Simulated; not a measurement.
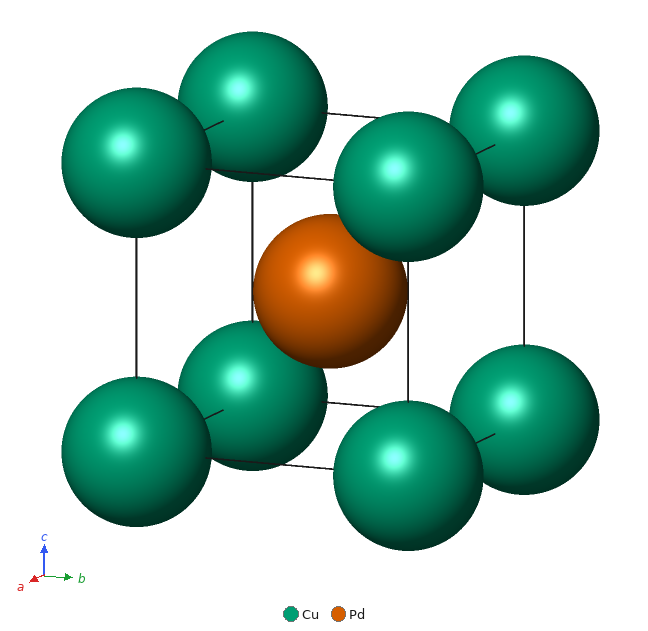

The figure gives a spheres-only picture of the atoms, viewed slightly off an axis. Thin lines show the conventional unit cell, with boundary atoms drawn in all their periodic places.

### Which compound is drawn?

CuPd. The cell holds 1 Cu, 1 Pd, counting shared atoms by their share.

### Which Bravais lattice does it have?

Primitive cubic.

### State the space group and its number.

Pm-3m (No. 221), with Cu on 1a and Pd on 1b.

### Which textbook structure type do you recognise?

Caesium chloride (CsCl, B2) type.

Its origin is a structure as deposited in the Crystallography Open Database. A relaxation with the program, DFT LDA, scalar-relativistic, plane waves, PAW gave the geometry drawn.

A run of the LDA cell relaxation behind this (2 atoms in its input) took 12 s (wall time) on one thread of Arm Neoverse V1, with a peak memory of 0.35 GiB. The host was shared, so the time is rough. The program was a development build.
